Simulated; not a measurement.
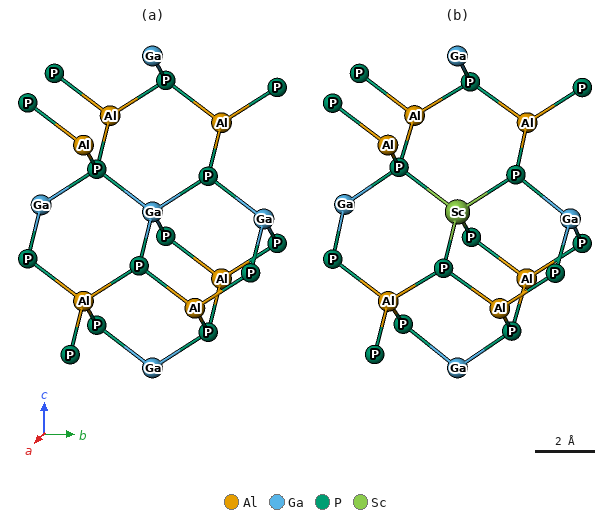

Left: perfect AlGaP2. Right: the same region with one point defect, after relaxing the atoms in a supercell of 32 sites. The picture is a ball-and-stick view of the atoms within 6.0 Å of one point, in a slice 5.0 Å thick across the line of sight, seen slightly off an axis.

Method: DFT PBE, scalar-relativistic, plane waves, PAW. Set-up: plane-wave cutoff 420 eV; k-point mesh 1 × 1 × 1; occupations gaussian; smearing width 0.01 eV; collinear spin. The cell is small and the k-mesh coarse, so the numbers are rough. A uniform background neutralises the charged cell. The axes drawn are those of the host's conventional cell.

Question: What kind of defect was made?

Answer: A gallium atom is replaced by scandium.

The charge state of the cell is −1.

Question: How does the lattice respond?

Answer: In the host the Ga atom has 4 P at 2.39 Å; the Sc atom ends with 4 P at 2.50 Å. Of the host's atoms, a phosphorus atom moves furthest from its site, by 0.11 Å. The cell's net moment is 1.00 μB.

Wall times with 32 atoms in the input, where recorded: PBE single point, 3.3 s; PBE relaxation, 25 s. They ran on 4 threads of AMD EPYC 7R43 (Zen 3). Each time covers all that its run computed. The machines were shared, and the program was a development build.
